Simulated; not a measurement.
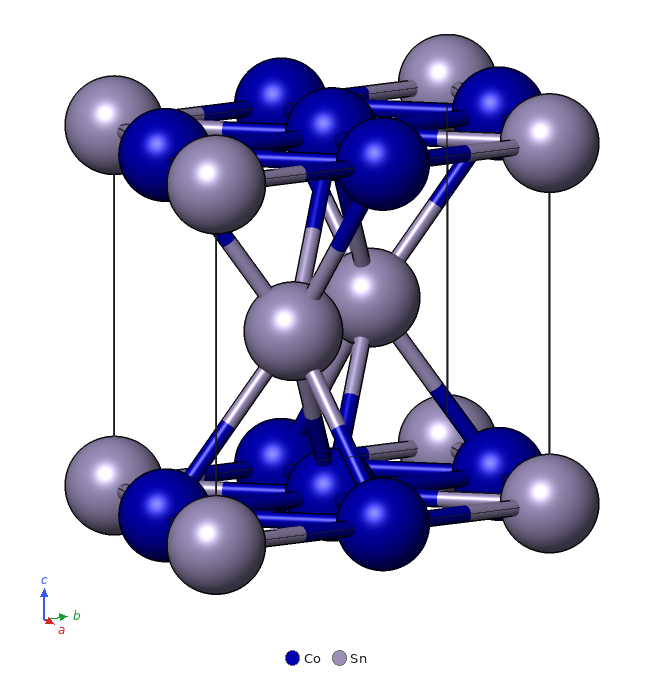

Drawn in the ball-and-stick manner and seen slightly off an axis. The frame is the conventional unit cell; atoms at its boundary are shown with their periodic copies. Cell: a = 5.297 Å, b = 5.297 Å, c = 4.230 Å, α = 90.00°, β = 90.00°, γ = 120.00°.

- It has the composition CoSn.
- The symmetry is that of P6/mmm (No. 191), on a primitive hexagonal lattice.
- Cell content: 3 Co, 3 Sn, that is 3 formula units.
- About every Co there are six Sn and four Co (about 2.6 Å to Sn, 2.6 Å to Co). Sn is coordinated by six Co at about 2.6 Å. Some metal-metal contacts may not be counted.
- The bonds build a three-dimensional framework.

Provenance: a structure listed in the Materials Project. Earlier steps of the study may have refined or changed the cell and positions. It was set up as input for a calculation with the program.

The HSE06 single point behind this (6 atoms in its input) was stopped at its time limit after 26 min of wall time on 2 threads of Intel Xeon Platinum 8259CL (Skylake/Cascade Lake), with a peak memory of 3.7 GiB. The host was shared with other jobs. The program was a development build.
